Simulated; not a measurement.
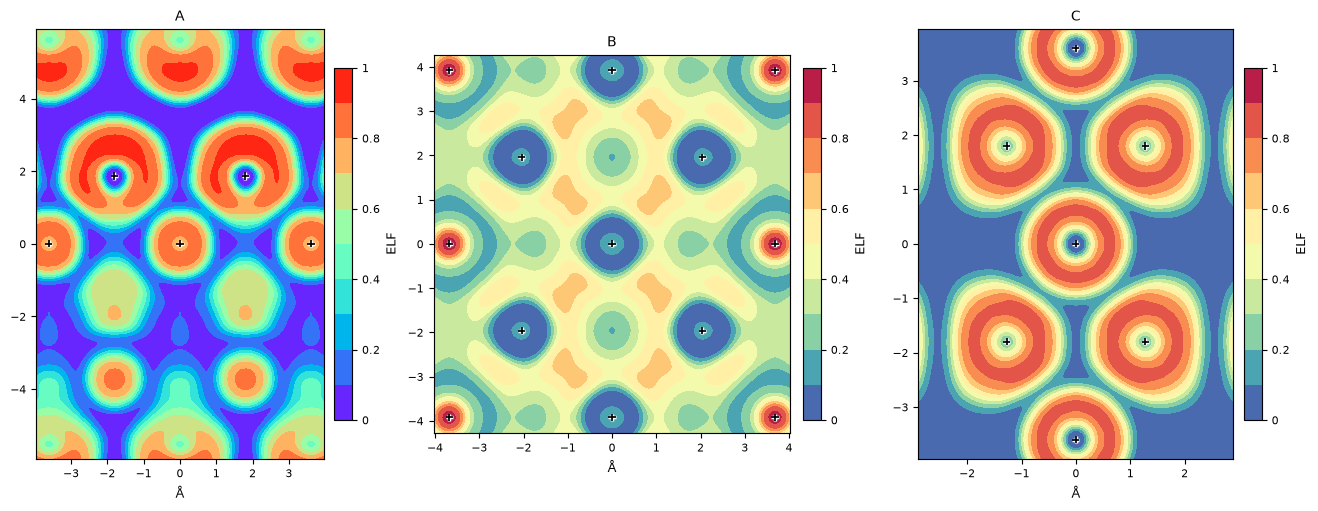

The electron localisation function of 3 systems, each on a plane through atoms (crosses mark nuclei in the plane).

Level of theory: DFT r2SCAN, scalar-relativistic, plane waves, PAW.

System 1: HfS₃, the (011) plane of the conventional cell. Space group P1; a structure from a database of computed crystals, not necessarily the ambient phase; changed on purpose from its base cell (atom 7 (S) moved +0.160 A along Cartesian [1 -1 0]); not relaxed (largest force 1.6 eV/Å).

```
Hf S
1.0
     0.00000   -3.60870    0.00000
    -5.14253    0.00000   -0.00337
     1.20192    0.00000   -9.14743
Hf S
2 6
Direct
  0.25000 0.71496 0.34921
  0.75000 0.28504 0.65079
  0.25000 0.12296 0.82078
  0.75000 0.87704 0.17922
  0.75000 0.76204 0.55163
  0.25000 0.23796 0.44837
  0.78135 0.45114 0.17945
  0.25000 0.52686 0.82055
```

System 2: Al₃Cu, the (110) plane of the conventional cell. Space group P4/mmm; a structure from a database of computed crystals, not necessarily the ambient phase; changed on purpose from its base cell (strain +0.000 along x and y, -0.030 along z, atoms carried along); computed pressure about 3 GPa in this cell; computed without spin polarisation.

```
Al Cu
1.0
     2.77378    0.00000    0.00000
     0.00000    2.77378    0.00000
     0.00000    0.00000    7.36411
Al Cu
3 1
Direct
  0.00000 0.00000 0.50000
  0.50000 0.50000 0.22264
  0.50000 0.50000 0.77736
  0.00000 0.00000 0.00000
```

System 3: ZrO₂, the (101) plane of the conventional cell. Space group Fm-3m.

```
Zr O
1.0
     5.08944    0.00000    0.00000
     0.00000    5.08944    0.00000
     0.00000    0.00000    5.08944
Zr O
4 8
Direct
  0.00000 0.00000 0.00000
  0.50000 0.50000 0.00000
  0.50000 0.00000 0.50000
  0.00000 0.50000 0.50000
  0.25000 0.25000 0.25000
  0.75000 0.75000 0.25000
  0.75000 0.25000 0.75000
  0.25000 0.75000 0.75000
  0.75000 0.25000 0.25000
  0.25000 0.75000 0.25000
  0.25000 0.25000 0.75000
  0.75000 0.75000 0.75000
```

Match each panel to its system.

Panel A is system 1, HfS₃: the plane holds Hf and S. Hf–S (2.60 Å): the ELF peaks at about 0.90 in the valence shell of S, 0.8 Å from its nucleus, and is about 0.40 at the midpoint. Panel B is system 2, Al₃Cu: the plane holds Al and Cu. Al–Cu (2.56 Å): the ELF is about 0.45 at the midpoint. Panel C is system 3, ZrO₂: the plane holds Zr and O. Zr–O (2.20 Å): the ELF peaks at about 0.85 in the valence shell of O, 0.6 Å from its nucleus, and drops to about 0.20 between the two atoms; no localised pair shows between them.

Wall times: r2SCAN cell relaxation (3 atoms), 12 s on one thread of Arm Neoverse V1; r2SCAN single point (2 runs, 4 to 8 atoms), 42 s to 3.3 min each on 2 threads of Intel Xeon at 2.5 GHz (Skylake/Cascade Lake). Launch command of the longest: `dft run input.yaml --threads 2 --pin off --max-ram 5120MiB --backend cpu --events-out ev --progress --plain --runs-dir out`. The times give a sense of scale, and aren't a controlled comparison. The hosts were shared with other jobs. The program was a development build.
